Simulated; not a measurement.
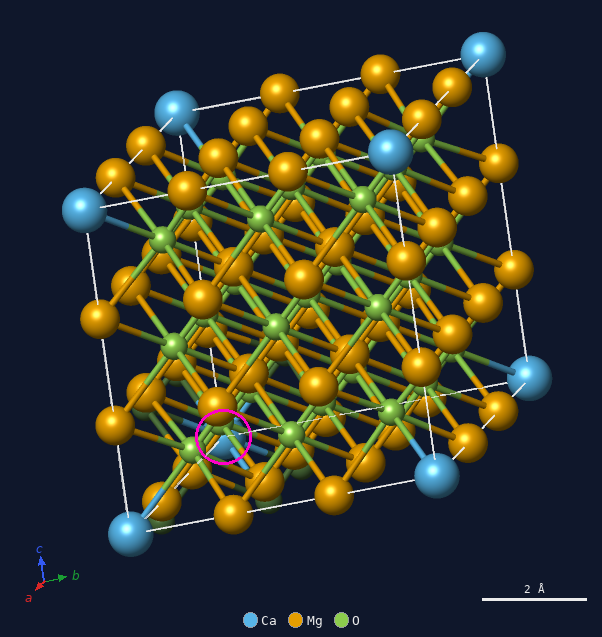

Ball-and-stick model, viewed slightly off an axis. The simulation cell is outlined; an atom on or near a face, edge or corner is repeated at each equivalent position. The neighbours of the ringed atom that lie outside the box are added in fainter colours.

The cell measures a = 8.56 Å, b = 8.56 Å, c = 8.56 Å, α = 60.00°, β = 60.00°, γ = 60.00°.

A stick is drawn for Ca–O up to 3.15 Å, Mg–O up to 2.53 Å (cut-off distances).

The composition is CaMg₂₆O₂₇.

**What lattice type does the structure have?**

Face-centred cubic.

**To which atoms is each Mg bonded?**

Each Mg has six O in an octahedral arrangement at about 1.9 to 2.0 Å.

**What is the topology of the bonding, in broad terms?**

The bonds build a three-dimensional framework.

Provenance: a structure as deposited in the Crystallography Open Database, repeated into a supercell with a point defect put in. The atoms were relaxed in a fixed cell with DFT, PBE, plane-wave PAW, scalar-relativistic, frozen cores.

At this level of theory the cell isn't at rest (compressed, at 37 GPa), so its distances can differ from those at equilibrium, the more so the softer the solid.

Run time: the run behind this (54 atoms in its input) took 34 s of wall time on 4 threads of Intel Xeon Platinum 8488C (Sapphire Rapids), with a peak memory of 2.7 GiB. Command: `dft run input.yaml --threads 4 --pin off --max-ram 8192MiB --backend cpu --events-out ev --progress --plain --runs-dir out`. The host was shared, and the program was a development build.
